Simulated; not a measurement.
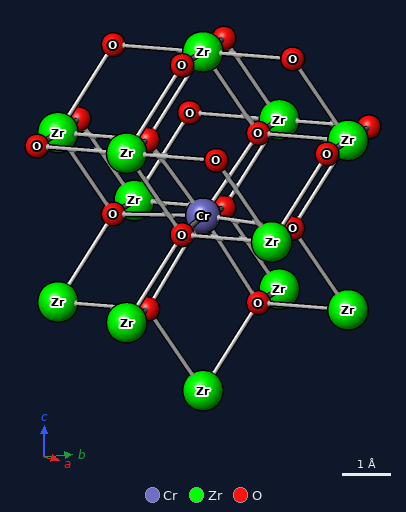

A defect cell of composition Zr7CrO16 (cell charge −1), before the relaxation. A ball-and-stick model of the atoms within 4.2 Å of the atom that moves most (axes of the conventional cell (2 times the calculation's cell)), seen slightly off an axis. Lengths and directions refer to the drawn axes.

Theory: DFT, PBE, plane-wave PAW, default files, scalar-relativistic.

The input:
```yaml
crystal:
  lattice:
    - [0.0, 5.07, 5.07]
    - [5.07, 0.0, 5.07]
    - [5.07, 5.07, 0.0]
  atoms:
    - { symbol: Cr, position: [0.0, 0.0, 0.0167362552], spin: 3.0 }
    - { symbol: Zr, position: [0.0, 0.0, 0.5] }
    - { symbol: Zr, position: [0.0, 0.5, 0.0] }
    - { symbol: Zr, position: [0.0, 0.5, 0.5] }
    - { symbol: Zr, position: [0.5, 0.0, 0.0] }
    - { symbol: Zr, position: [0.5, 0.0, 0.5] }
    - { symbol: Zr, position: [0.5, 0.5, 0.0] }
    - { symbol: Zr, position: [0.5, 0.5, 0.5] }
    - { symbol: O, position: [0.125, 0.125, 0.125] }
    - { symbol: O, position: [0.125, 0.125, 0.625] }
    - { symbol: O, position: [0.125, 0.625, 0.125] }
    - { symbol: O, position: [0.125, 0.625, 0.625] }
    - { symbol: O, position: [0.625, 0.125, 0.125] }
    - { symbol: O, position: [0.625, 0.125, 0.625] }
    - { symbol: O, position: [0.625, 0.625, 0.125] }
    - { symbol: O, position: [0.625, 0.625, 0.625] }
    - { symbol: O, position: [0.375, 0.375, 0.375] }
    - { symbol: O, position: [0.375, 0.375, 0.875] }
    - { symbol: O, position: [0.375, 0.875, 0.375] }
    - { symbol: O, position: [0.375, 0.875, 0.875] }
    - { symbol: O, position: [0.875, 0.375, 0.375] }
    - { symbol: O, position: [0.875, 0.375, 0.875] }
    - { symbol: O, position: [0.875, 0.875, 0.375] }
    - { symbol: O, position: [0.875, 0.875, 0.875] }
magnetization:
  spin_polarized: true
total_charge: -1
kpoints:
  mp_grid: { grid: [3, 3, 3] }
scf:
  occupations: { method: fermi_dirac, width: 0.01 }
hamiltonian:
  xc: pbe
  pseudopotentials: { kind: paw }
output:
  forces: true
  stress: true
  populations: true
  efg:
    quadrupole_moments_barn: { Cr: -0.15, Zr: -0.176, O: -0.02558 }
    contact_densities: true
  write_density: true
  write_potential: true
  elf: true
  volumetric_format: npy
relax:
  f_tol: 0.03
  max_steps: 40
```

Run as
```bash
dft run input.yaml --threads 4 --pin off --max-ram 8192MiB --backend cpu --events-out ev --progress --plain --runs-dir out
```

> Where does the relaxation end?

Over 6 accepted moves (7 points after the start) the energy falls by 0.198 eV per cell of the calculation. The largest force component goes from 0.54 to 0.0097 eV/Å. 1 step only repeated the SCF at the same geometry. The atom that moves furthest is Cr1 (0.11 Å along −c). Largest moves by element: Cr 0.11 Å, O 0.09 Å, Zr 0.01 Å. The cell stays as it was. Near-neighbour distances that change, for instance: Cr1–O10 2.294 → 2.111 Å, Cr1–O11 2.199 → 2.282 Å, Zr2–O10 2.195 → 2.248 Å, Zr7–O11 2.195 → 2.148 Å. Bond angles that change, for instance: Cr1–O13–Zr5 112.2° → 107.0°, Cr1–O10–Zr4 108.6° → 112.0°, Cr1–O9–Zr2 107.6° → 110.6°. Cost: 2.2 min on 4 threads of Arm Neoverse V2, with other jobs on the host, peak memory 1.3 GiB.

After the run, drawn alike:

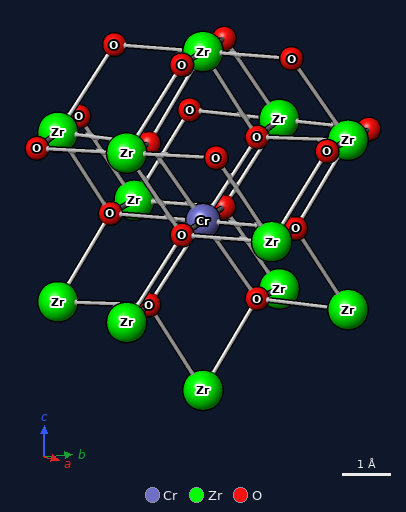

Limits of the set-up: the periodic images lie only 7.2 Å apart, so the values are limited by the cell's size; the cell is charged, on a uniform background, and energies carry no finite-size correction.
